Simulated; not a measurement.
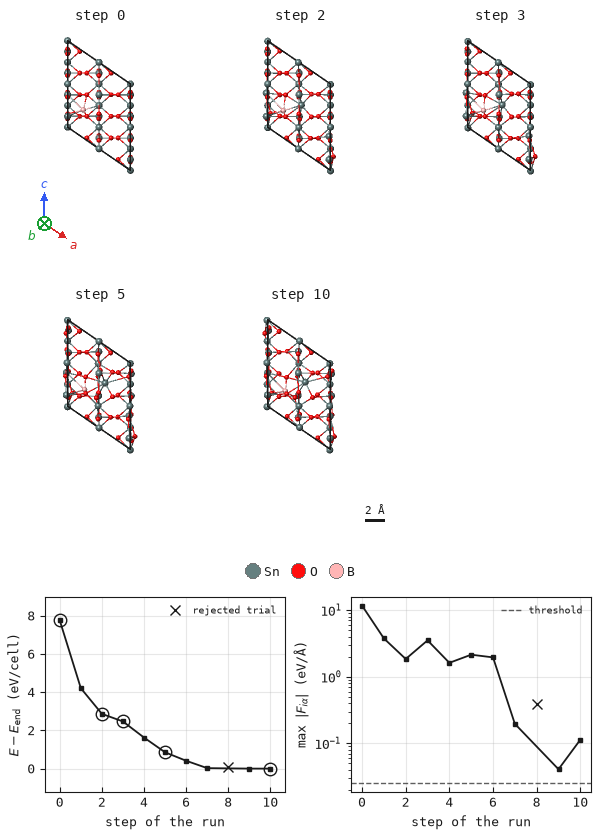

Frames of a relaxation of a defect cell of composition Sn$_{16}$BO$_{32}$, marked on the history of the run. The picture is a ball-and-stick view of the cell of the calculation (origin shifted), seen along the b axis.

Case: B interstitial, charge +0, atoms relaxed at the host's cell.

All numbers below come from DFT PBE, scalar-relativistic, plane waves, PAW. Settings: plane-wave cutoff 420 eV; k-point mesh 2 × 2 × 2; occupations gaussian; smearing width 0.01 eV; mesh shifted by (0.5, 0.5, 0.5); collinear spin; atoms relaxed in a fixed cell; force threshold 0.025 eV/Å; at most 45 steps.

Question: What happens along the run?

Answer: The run was cut off at its time limit before the relaxation converged, so the last structure is only a point on the way. The energy falls by 7.751 eV per cell of the calculation in 9 accepted moves (10 points after the start). The largest force component goes from 12 to 0.11 eV/Å. The line search rejected the trial step at point 8 of the run, counted from 0. A Sn atom moves most: 0.78 Å roughly along [3 1 2]. By element the largest moves are Sn 0.78 Å, O 0.44 Å, B 0.41 Å. The cell stays as it was. Near-neighbour distances that change, for instance: O–Sn 3.660 → 2.579 Å, B–O 2.214 → 1.466 Å, B–Sn 1.838 → 2.584 Å, O–Sn 2.093 → 2.678 Å. New near contacts form, among them: B–O (2.21 → 1.47 Å). Near contacts open, among them: B–Sn (1.84 → 2.58 Å). Among the angles between lasting bonds that change: O–Sn–O 180.0° → 136.3°, O–Sn–O 101.6° → 61.3°, O–Sn–O 101.6° → 125.5°. The program noted that the starting moments weren't kept. From step 0 to 2: an O atom moves most (0.33 Å), energy −4.886 eV per cell of the calculation. From step 2 to 3: an O atom moves most (0.20 Å), energy −0.399 eV per cell of the calculation. From step 3 to 5: O atoms move most (0.35 Å), energy −1.612 eV per cell of the calculation. From step 5 to 10: the B atom moves most (0.24 Å), energy −0.854 eV per cell of the calculation.

Time and hardware: a run of the PBE relaxation behind this (49 atoms in its input) was stopped at its time limit after 8.8 min of wall time on 4 threads of Arm Neoverse V2, with a peak memory of 3.4 GiB. Launch command: `dft run input.yaml --threads 4 --pin off --max-ram 6144MiB --backend cpu --events-out ev --progress --plain --runs-dir out`. The machine was shared, so the time is rough. The program was a development build.
